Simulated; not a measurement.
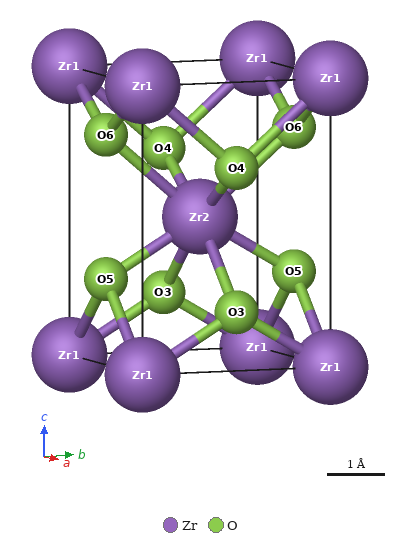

**Figure 1.** The input geometry (ball-and-stick view of the cell of the calculation, seen slightly off an axis; atoms are numbered from 1 in the order of the input).

## ZrO$_{2}$: single-point calculation

The run: single-point calculation of ZrO$_{2}$ (P4₂/nmc, 6 atoms in the cell). Method and program: DFT PBE+D3(BJ), scalar-relativistic, plane waves, PAW, no spin polarisation.

The structure derives from an entry of the Crystallography Open Database. Figures and captions count atoms from 1; the log counts them from 0 in places.

Input
```yaml
crystal:
  lattice:
    - [3.5961, 0.0, 0.0]
    - [0.0, 3.5961, 0.0]
    - [0.0, 0.0, 5.177]
  atoms:
    - { symbol: Zr, position: [0.0, 0.0, 0.0] }
    - { symbol: Zr, position: [0.5, 0.5, 0.5] }
    - { symbol: O, position: [0.0, 0.5, 0.203] }
    - { symbol: O, position: [0.0, 0.5, 0.703] }
    - { symbol: O, position: [0.5, 0.0, 0.297] }
    - { symbol: O, position: [0.5, 0.0, 0.797] }
basis:
  ecutwfc: 420
kpoints:
  mp_grid: { grid: [6, 6, 4] }
hamiltonian:
  xc: pbe
  dispersion: d3bj
scf:
  occupations: { method: gaussian, width: 0.1 }
output:
  forces: true
  stress: true
  eigenvalues: true
```

Hardware: 2 threads of Arm Neoverse V1, 24 GiB of memory available, shared host.

Run as:
```bash
dft run input.yaml --threads 2 --pin off --max-ram 5120MiB --backend cpu --events-out ev --progress --plain --runs-dir out
```

Log
```
Engine: dft, aarch64-unknown-linux-gnu
Pseudopotentials: kind: paw
Pseudopotential: Zr, paw, valence charge 12, recommended cutoff 420 eV (normal), Zr.paw
Pseudopotential: O, paw, valence charge 6, recommended cutoff 420 eV (normal), O.paw
Functional definition: PBE
  parameter kappa = 0.804
  parameter beta = 0.06672455060314922
  exchange = pbe_x(kappa = kappa, mu = beta*pi^2/3)
  correlation = pbe_c(beta = beta)
Crystal: 6 atoms, lattice volume = 66.949 Å³
Basis set: ecut = 420 eV, 1297 PW (Γ), exchange–correlation on 50×50×72 points (8 copies of the dense FFT grid, shifted against one another)
Bands: 30, of which v1, the nominal top of the filled ones, is band 24 counted from 1 (23 counted from 0)
Symmetry: 16 space group operations
Space group: P42/nmc (ITA 137), of the structure as read, at distance tolerance 4.1e-5 Å
k-points: 30 of 144
Non-local potential: Zr, projectors of the file, l = 0: 3, l = 1: 2, l = 2: 2, l = 3: 2
Non-local potential: O, projectors of the file, l = 0: 2, l = 1: 2, l = 2: 1
PAW form: soft (Blöchl's): semilocal exchange-correlation on the pseudo side does not see the compensation charge
PAW one-centre angular grid: Zr, 590 points (default); XC on 64 Gauss nodes
PAW one-centre angular grid: O, 110 points (default); XC on 64 Gauss nodes
Initial density: superposition of atomic densities (neutral atoms: chi_scale 0, normalization atom), corrected by the library's trained network
Initial wavefunctions: pseudopotential atomic-orbital guess
Functional: x = pbe(κ = 0.804, μ = 0.2195149727645171), c = pbe(β = 0.06672455060314922)
SCF iter   1: F=—  HF=-10649.382490 eV  |F-HF|=—  |Δ(HF+E_count)|=         —  Δρ=3.23e-3  dr2=1.54e-3  ethr=1.77e-3  ⟨swp⟩=4.8  Hψ=3691  notcnv=0
preconditioner: auto → Resta (q_TF=auto, 2.581 Å⁻¹)  ε∞=4.2  [insulator: Δε(μ)=4.033 eV  Ē_g=16.760 eV  σ=0.100 eV  W_gap=1.00  n_scr=20 (ndim 8)  ℏωp=30.1 eV  f_vac=0.019  D(μ)=0.00/eV (n_scr^D=0)  ε∞_Penn≈4.2]
SCF iter   2: F=—  HF=-10649.382307 eV  |F-HF|=—  |Δ(HF+E_count)|=   1.83e-4  Δρ=1.65e-3  dr2=4.17e-4  ethr=3.22e-6  ⟨swp⟩=2.5  Hψ=1691  notcnv=0
SCF iter   3: F=—  HF=-10649.382545 eV  |F-HF|=—  |Δ(HF+E_count)|=   2.37e-4  Δρ=3.02e-4  dr2=3.74e-5  ethr=8.68e-7  ⟨swp⟩=2.0  Hψ=1340  notcnv=0
automatic band count: iteration 3 solves 28 bands in place of 30: the levels show a gap, and the empty bands left out lie too high to hold charge; the band table lists the bands solved (type scf.n_extra_bands for more)
SCF iter   4: F=—  HF=-10649.382573 eV  |F-HF|=—  |Δ(HF+E_count)|=   2.78e-5  Δρ=8.04e-5  dr2=2.25e-6  ethr=7.79e-8  ⟨swp⟩=2.0  Hψ=1320  notcnv=0
iter 5 did not close the SCF: its close was put off for the readings that it lacked (scf_convergence_deferred on its scf_iter line)
SCF iter   5: F=-10649.382574 eV  HF=-10649.382574 eV  |F-HF|=7.47e-8  |Δ(HF+E_count)|=   1.83e-6  Δρ=1.68e-5  dr2=8.15e-8  ethr=4.69e-9  ⟨swp⟩=2.5  Hψ=1441  notcnv=0
SCF iter   6: F=-10649.382574 eV  HF=-10649.382574 eV  |F-HF|=1.06e-8  |Δ(HF+E_count)|=   7.89e-8  Δρ=5.82e-6  dr2=1.11e-8  ethr=1.70e-10  ⟨swp⟩=2.5  Hψ=2986  notcnv=0
SCF 1 converged in 6 iterations: F = -10649.382574 eV  dr2 = 1.11e-8
  greatest PAW one-centre occupation: 0.995 electrons in one spin orbital (limit 2), on the Zr atom at site 1 (counted from 0), in its partial waves of l = 0
```

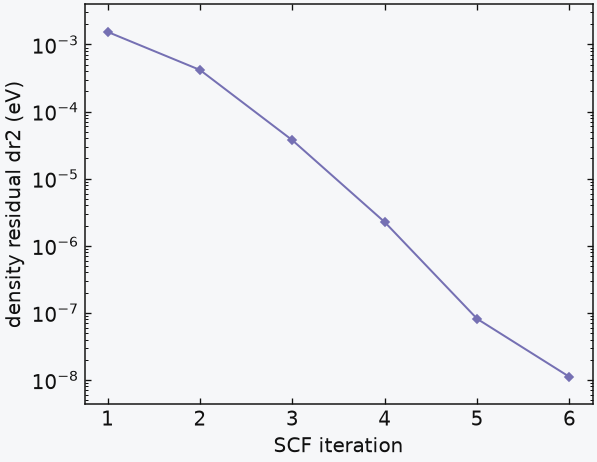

**Figure 2.** Convergence of the self-consistent field: density residual dr2 against the SCF iteration. The residual falls at every step.

```
SCF converged after 6 iterations
Free energy (F): -10649.382574 eV
Harris-Foulkes:  -10649.382574 eV  (|F-HF|=1.06e-8)
Internal energy: -10649.382574 eV  (E = F + TS)
E sigma→0 (E₀):  -10649.382574 eV
Fermi energy:    13.321901 eV
--- Per-component energies (eV) ---
  E_band       = -136.132852
  E_kinetic    = 1376.655105
  E_local      = -2327.263928  (includes V_loc(G=0)·N_el)
  E_nonlocal   = 342.943372
  E_hartree    = 768.890649
  E_xc         = -624.171653
  E_vxc        = -765.991195  (∫ρ·V_xc dr)
  E_paw        = -6537.997092  (= ΣΔE_a)
  E_vpaw       = -300.268987  (= ΣTr[D̂ρ^β])
  E_aug_tail   = 0.010059  (compensation charges beyond the density's cutoff)
  E_ewald      = -3646.870405
  E_disp       = -1.578681  (pairwise vdW)
  E_smearing   = -0.000000  (= −TS)
  E_closure    = 0.000000  (closes the sum)
  Σ components = -10649.382574   (vs F -10649.382574, Δ=0.00e0)
--- Forces (eV/Å), atoms counted from 1 ---
  atom   1  Zr     0.00000000     0.00000000     0.00000000
  atom   2  Zr     0.00000000     0.00000000    -0.00000000
  atom   3  O      0.00000000     0.00000000    -0.04359679
  atom   4  O      0.00000000     0.00000000    -0.04359679
  atom   5  O      0.00000000     0.00000000     0.04359679
  atom   6  O      0.00000000     0.00000000     0.04359679
  max |Σ_I F_I| component: 8.33e-17 eV/Å
--- Stress (GPa, compression-positive) ---
        1.029041       0.000000       0.000000
        0.000000       1.029041       0.000000
        0.000000       0.000000       1.995488
  P = ⅓ Tr σ = 1.3512 GPa (13.512 kbar)
--- Band table (eV; the first three rows and the last of 30) ---
  k-point 0: bands = ["-36.1032", "-36.0474", "-14.6747", "-14.1250", "-14.1250", "-13.9998", "-13.9690", "-13.9690", "-6.2794", "-5.0434", "-4.3565", "-4.0507", "6.3127", "6.6427", "6.7844", "6.7844", "8.8564", "8.8564", "10.0443", "10.0443", "10.7765", "11.2027", "11.2027", "11.2039", "15.3340", "15.8582", "16.4435", "16.5867"]
  k-point 1: bands = ["-36.0951", "-36.0556", "-14.5872", "-14.1120", "-14.1025", "-14.1025", "-13.9920", "-13.9920", "-6.0133", "-4.9132", "-4.6693", "-4.2079", "6.8230", "6.9612", "6.9612", "7.2073", "8.2750", "8.2750", "9.8605", "10.3450", "10.5048", "10.5048", "11.2463", "11.2463", "15.4911", "16.0865", "16.3706", "16.5138"]
  k-point 2: bands = ["-36.0754", "-36.0754", "-14.3617", "-14.3617", "-14.0515", "-14.0515", "-14.0435", "-14.0435", "-5.3607", "-5.3607", "-4.5768", "-4.5768", "7.3987", "7.3987", "7.5799", "7.5799", "8.1766", "8.1766", "8.6493", "8.6493", "10.8211", "10.8211", "11.2902", "11.2902", "15.9022", "15.9022", "16.4751", "16.4751"]
  k-point 29: bands = ["-36.0416", "-36.0416", "-14.4812", "-14.4812", "-14.4812", "-14.4812", "-14.1438", "-14.1438", "-4.5056", "-4.5056", "-4.5056", "-4.5056", "7.0731", "7.0731", "7.3844", "7.3844", "9.5004", "9.5004", "9.5004", "9.5004", "9.9349", "9.9349", "11.2839", "11.2839", "16.4900", "16.4900", "16.8983", "16.8983"]
```

Summary

- outcome: converged
- space group (tolerance 0.01 Å): P4₂/nmc (137)
- electrons treated: 48
- free energy: −10649.3826 eV
- Fermi energy: 13.322 eV
- gap on the k-point mesh: 4.03 eV
- pressure: 1.35 GPa
- largest force (length of the vector): 0.044 eV/Å
- wall time: 2.4 s (CPU time 3.9 s)
- peak memory: 0.35 GiB
